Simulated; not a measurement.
The structure in question:

```
Cl K Pd
1.0
     9.68881    0.00000    0.00000
     0.00000    9.68881    0.00000
     0.00000    0.00000    9.68881
Cl K Pd
24 8 4
Direct
  0.23963 0.00000 0.00000
  0.50000 0.73963 0.00000
  0.76037 0.00000 0.00000
  0.50000 0.26037 0.00000
  0.50000 0.00000 0.73963
  0.00000 0.00000 0.76037
  0.23963 0.50000 0.50000
  0.50000 0.23963 0.50000
  0.76037 0.50000 0.50000
  0.50000 0.76037 0.50000
  0.50000 0.50000 0.23963
  0.00000 0.50000 0.26037
  0.73963 0.00000 0.50000
  0.00000 0.73963 0.50000
  0.26037 0.00000 0.50000
  0.00000 0.26037 0.50000
  0.00000 0.00000 0.23963
  0.50000 0.00000 0.26037
  0.73963 0.50000 0.00000
  0.00000 0.23963 0.00000
  0.26037 0.50000 0.00000
  0.00000 0.76037 0.00000
  0.00000 0.50000 0.73963
  0.50000 0.50000 0.76037
  0.25000 0.75000 0.75000
  0.25000 0.25000 0.75000
  0.25000 0.25000 0.25000
  0.25000 0.75000 0.25000
  0.75000 0.75000 0.25000
  0.75000 0.25000 0.25000
  0.75000 0.25000 0.75000
  0.75000 0.75000 0.75000
  0.00000 0.00000 0.00000
  0.00000 0.50000 0.50000
  0.50000 0.00000 0.50000
  0.50000 0.50000 0.00000
```

**Before looking at a picture, describe the arrangement of atoms.**

Formula: K₂PdCl₆. Its lattice is face-centred cubic, its space group Fm-3m (No. 225). In the cell are 8 K, 4 Pd, 24 Cl, which makes 4 formula units. Each Cl has four K and one Pd in a distorted square pyramidal arrangement (3.43 Å to K, 2.32 Å to Pd). About every K there are twelve Cl in a cuboctahedral arrangement at 3.43 Å. Pd is coordinated by six Cl in an octahedral arrangement at 2.32 Å. With all bonds counted the structure is a three-dimensional framework. Leaving out the bonds to K, what remains is separate PdCl6 groups.

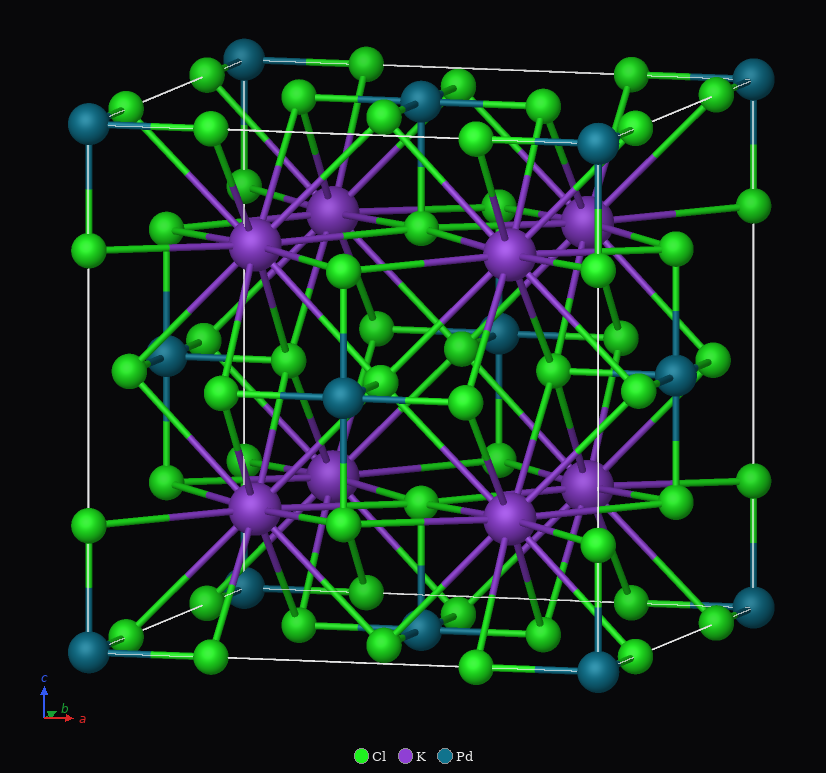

Ball-and-stick representation of a periodic structure, projected slightly off an axis. Atoms at the boundary of the conventional unit cell (the box) are drawn once for each face, edge or corner they touch. Colours: potassium purple, palladium blue, chlorine green.

Shown is a structure as deposited in the Crystallography Open Database, scaled to 101.6 % of the listed volume, as it stood before any relaxation. It was the input of a calculation with the program.

The run behind this (9 atoms in its input) needed 69 s of wall time on one thread (processor not recorded). The program was a development build.
